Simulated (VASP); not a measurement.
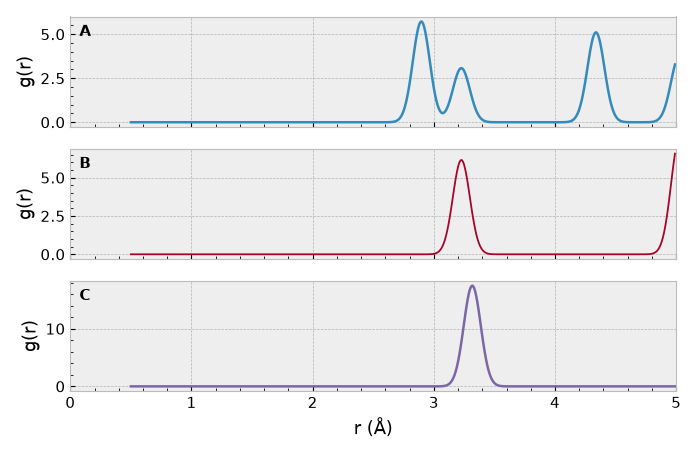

Partial pair correlation functions g(r) computed from the static structure of NaHg2, each distance broadened by a Gaussian of σ = 0.07 Å. It is based on an entry of the Crystallography Open Database, as set up for an electronic-structure calculation.

```
Hg Na
1.0
     5.02900    0.00000    0.00000
    -2.51450    4.35524    0.00000
     0.00000    0.00000    3.23040
Hg Na
2 1
Direct
  0.66667 0.33333 0.50000
  0.33333 0.66667 0.50000
  0.00000 0.00000 0.00000
```

**The panels are unlabelled. Name the pair for each.**

panel A is Hg–Hg (first distance 2.90 Å); panel B is Na–Na (first distance 3.23 Å); panel C is Hg–Na (first distance 3.32 Å).

**Give the first two coordination shells of each pair (distances closer than 0.12 Å counted as one shell; neighbours averaged over all atoms of the first element).**

| pair | first shell (Å) | neighbours in it | second shell (Å) | neighbours in the second |
| --- | --- | --- | --- | --- |
| Hg–Hg | 2.90 | 3 Hg per Hg | 3.23 | 2 |
| Na–Na | 3.23 | 2 Na per Na | beyond the range | – |
| Hg–Na | 3.32 | 6 Na per Hg | beyond the range | – |

Time and hardware: the PBE single point behind this (3 atoms in its input) took 23 s of wall time on one MPI rank of Intel Xeon Platinum 8559C (Emerald Rapids). Command: `mpirun -np 1 vasp_std > vasp.out`. The host was shared, so the time is rough.
